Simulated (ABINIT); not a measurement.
# Zn (Fm-3m) in ABINIT: notebook

The runs below take Zn through single point, with PBEsol.

All numbers are computed with ABINIT 10.8.3 (patched build); they aren't measurements. Logs are shortened: lines on timing, memory, paths and dates and some standing lists are left out, and cuts for length are marked. The log counts tension as positive stress, the text compression.

**1. The cell of the first run**

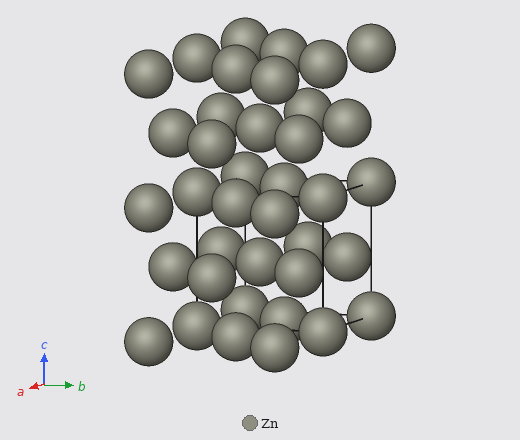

The structure, seen slightly off an axis (zinc grey).

This isn't the form of Zn at room conditions, which is hcp.

**2. Single point, PBEsol, 15.17 Å³/atom (biaxial strain of 0 %)**

Contents of run.abi:

```
pp_dirpath "./"
pseudos "Zn.GGA_PBE-JTH.xml"

acell 3*1.0 Angstrom
rprim
     0.0000000000     1.9647760000     1.9647760000
     1.9647760000     0.0000000000     1.9647760000
     1.9647760000     1.9647760000     0.0000000000
ntypat 1
znucl 30
natom 1
typat 1
xred
     0.0000000000     0.0000000000     0.0000000000

ecut 22.0
pawecutdg 44.0
pawxcdev 0

kptopt 1
ngkpt 12 12 12
nshiftk 1
shiftk 0.0 0.0 0.0

ixc -116133

nband 10
occopt 3
tsmear 0.00183747

nstep 100
tolvrs 1.0e-9

iomode 3
prtwf 0
prteig 0
prtebands 0
enunit 1
prtden 1
prtvha 1
prtvclmb 1
prtpot 1
```

Potentials or basis: JTH PAW PBE v2.0.

Launch:

```
> abinit run.abi > log 2>&1
```

run.abo:

```text
.Version 10.8.3 of ABINIT
 Symmetries : space group Fm -3 m (#225); Bravais cF (face-center cubic)
================================================================================
 Values of the parameters that define the memory need of the present run
     intxc =       0    ionmov =       0      iscf =      17    lmnmax =      18
     lnmax =       6     mgfft =      24  mpssoang =       3    mqgrid =    3001
     natom =       1  nloc_mem =       2    nspden =       1   nspinor =       1
    nsppol =       1      nsym =      48    n1xccc =       1    ntypat =       1
    occopt =       3   xclevel =       2
       mpw =         532          nfft =       13824          nkpt =          72
 PAW method is used; the additional fine FFT grid is defined by:
   mgfftf=        32    nfftf =     32768
================================================================================
================================================================================

--------------------------------------------------------------------------------
------------- Echo of variables that govern the present computation ------------
--------------------------------------------------------------------------------
 -outvars: echo values of preprocessed input variables --------
            acell      1.8897261259E+00  1.8897261259E+00  1.8897261259E+00 Bohr
              amu      6.53900000E+01
             ecut      2.20000000E+01 Hartree
           enunit           1
                       outvar_i_n : Printing only first  50 k-points.
              ixc     -116133
                       outvar_i_n : Printing only first  50 k-points.
         kptrlatt       12    0    0      0   12    0      0    0   12
          kptrlen      6.30098079E+01
            natom           1
            nband          10
            ngfft          24      24      24
          ngfftdg          32      32      32
             nkpt          72
            nstep         100
             nsym          48
           ntypat           1
                       prtocc : prtvol=0, do not print more k-points.
           occopt           3
        pawecutdg      4.40000000E+01 Hartree
         pawxcdev           0
        prtebands           0
           prteig           0
           prtpot           1
         prtvclmb           1
           prtvha           1
            prtwf           0
            rprim      0.0000000000E+00  1.9647760000E+00  1.9647760000E+00
                       1.9647760000E+00  0.0000000000E+00  1.9647760000E+00
                       1.9647760000E+00  1.9647760000E+00  0.0000000000E+00
          spgroup         225
           tolvrs      1.00000000E-09
           tsmear      1.83747000E-03 Hartree
            typat      1
           useylm           1
                       outvars : Printing only first  50 k-points.
            znucl       30.00000

================================================================================

 chkinp: Checking input parameters for consistency.

================================================================================
== DATASET  1 ==================================================================

--- !DatasetInfo
[... 97 lines left out ...]

================================================================================

 ----iterations are completed or convergence reached----

 Mean square residual over all n,k,spin=   16.882E-07; max=  10.172E-04
 reduced coordinates (array xred) for    1 atoms
       0.000000000000      0.000000000000      0.000000000000
 rms dE/dt=  0.0000E+00; max dE/dt=  0.0000E+00; dE/dt below (all hartree)
    1       0.000000000000      0.000000000000      0.000000000000

 cartesian coordinates (angstrom) at end:
    1      0.00000000000000     0.00000000000000     0.00000000000000

 cartesian forces (hartree/bohr) at end:
    1     -0.00000000000000    -0.00000000000000    -0.00000000000000
 frms,max,avg= 0.0000000E+00 0.0000000E+00   0.000E+00  0.000E+00  0.000E+00 h/b

 cartesian forces (eV/Angstrom) at end:
    1     -0.00000000000000    -0.00000000000000    -0.00000000000000
 frms,max,avg= 0.0000000E+00 0.0000000E+00   0.000E+00  0.000E+00  0.000E+00 e/A
 length scales=  1.889726125908  1.889726125908  1.889726125908 bohr
              =  1.000000000000  1.000000000000  1.000000000000 angstroms
 Fermi (or HOMO) energy (eV) =  10.25402   Average Vxc (eV)= -10.71674
 Eigenvalues (   eV  ) for nkpt=  72  k points:
 kpt#   1, nband= 10, wtk=  0.00058, kpt=  0.0000  0.0000  0.0000 (reduced coord)
  -0.07330    2.75634    2.75634    2.75634    3.14092    3.14092   28.46674   28.46674
  28.46674   28.90689
 prteigrs : prtvol=0 or 1, do not print more k-points.

--- !EnergyTerms
iteration_state     : {dtset: 1, }
comment             : Components of total free energy in Hartree
kinetic             :  6.53380948495042E+00
hartree             :  1.38259870792290E+01
xc                  : -1.75612095733404E+00
Ewald energy        : -4.44546161149702E+01
psp_core            :  9.66593785482299E-01
local_psp           : -5.55566178984240E+01
PAW spherical_terms :  1.61417499184387E+01
internal            : -6.42992147026278E+01
'-kT*entropy'       : -1.22433035782456E-04
total_energy        : -6.42993371356636E+01
total_energy_eV     : -1.74967409815909E+03
...

--- !EnergyTermsDC
iteration_state     : {dtset: 1, }
comment             : '"Double-counting" decomposition of free energy'
band_energy         :  1.52013010219028E+00
Ewald energy        : -4.44546161149702E+01
psp_core            :  9.66593785482299E-01
xc_dc               : -1.34334205232627E+01
PAW spherical_terms : -8.89791999733598E+00
internal            : -6.42992327478963E+01
'-kT*entropy'       : -1.22433035782456E-04
total_energy_dc     : -6.42993551809321E+01
total_energy_dc_eV  : -1.74967458919586E+03
...

--- !EnergyTermsWithPAWCore
iteration_state     : {dtset: 1, }
comment             : 'Components of total free energy, including PAW core contributions'
Total energy        : -1.79465842536943E+03
Total energy DC     : -1.79465844341470E+03
Total energy (eV)   : -4.88351435923317E+04
Total energy DC (eV): -4.88351440833685E+04
...

 Cartesian components of stress tensor (hartree/bohr^3)
  sigma(1 1)=  1.91541377E-04  sigma(3 2)=  0.00000000E+00
  sigma(2 2)=  1.91541377E-04  sigma(3 1)=  0.00000000E+00
  sigma(3 3)=  1.91541377E-04  sigma(2 1)=  0.00000000E+00

-Cartesian components of stress tensor (GPa)         [Pressure= -5.6353E+00 GPa]
- sigma(1 1)=  5.63534187E+00  sigma(3 2)=  0.00000000E+00
- sigma(2 2)=  5.63534187E+00  sigma(3 1)=  0.00000000E+00
- sigma(3 3)=  5.63534187E+00  sigma(2 1)=  0.00000000E+00

== END DATASET(S) ==============================================================
================================================================================

 -outvars: echo values of variables after computation  --------
            acell      1.8897261259E+00  1.8897261259E+00  1.8897261259E+00 Bohr
           etotal     -6.4299355181E+01
            fcart     -0.0000000000E+00 -0.0000000000E+00 -0.0000000000E+00
            rprim      0.0000000000E+00  1.9647760000E+00  1.9647760000E+00
                       1.9647760000E+00  0.0000000000E+00  1.9647760000E+00
                       1.9647760000E+00  1.9647760000E+00  0.0000000000E+00
           strten      1.9154137685E-04  1.9154137685E-04  1.9154137685E-04
                       0.0000000000E+00  0.0000000000E+00  0.0000000000E+00
 Calculation completed.
```

Wall time 21 s (1 thread of Intel Xeon Platinum 8259CL at 2.50GHz (Skylake/Cascade Lake), shared host); peak memory 0.1 GiB.

What came out:

```
Free energy                                           : -1749.6746 eV
Pressure                                              : -5.6 GPa
Band gap on the k mesh                                : none (metal or under the smearing width)
Valence electrons inside the program's atomic spheres : Zn 10.73 (radii [1.2212] Å)
```

Caveat: the PAW data sets were made with another functional, which shifts forces and pressure a little.

**3. Single point, PBEsol, 14.57 Å³/atom (biaxial strain of -2 %)**

Edit run.abi of step 2 so:

```diff
@@ -5,5 +5,5 @@
 rprim
-     0.0000000000     1.9647760000     1.9647760000
-     1.9647760000     0.0000000000     1.9647760000
-     1.9647760000     1.9647760000     0.0000000000
+     0.0000000000     1.9254804800     1.9647760000
+     1.9254804800     0.0000000000     1.9647760000
+     1.9254804800     1.9254804800     0.0000000000
 ntypat 1
@@ -14,2 +14,5 @@
      0.0000000000     0.0000000000     0.0000000000
+chkprim 0
+chksymtnons 0
+tolsym 1.0e-6
```

Potentials or basis: JTH PAW PBE v2.0.

Launch:

```
> abinit run.abi > log 2>&1
```

Run time: 53 s. Hardware: 1 thread of Intel Xeon Platinum 8259CL at 2.50GHz (Skylake/Cascade Lake), shared host; peak memory 0.12 GiB.

The run converged. Its results:

| Quantity | Value |
| --- | --- |
| Free energy | -1749.6887 eV |
| Pressure | -2.9 GPa |
| Band gap on the k mesh | none (metal or under the smearing width) |
| Valence electrons inside the program's atomic spheres | Zn 10.77 (radii [1.2212] Å) |

Caveat: the PAW data sets were made with another functional, which shifts forces and pressure a little.
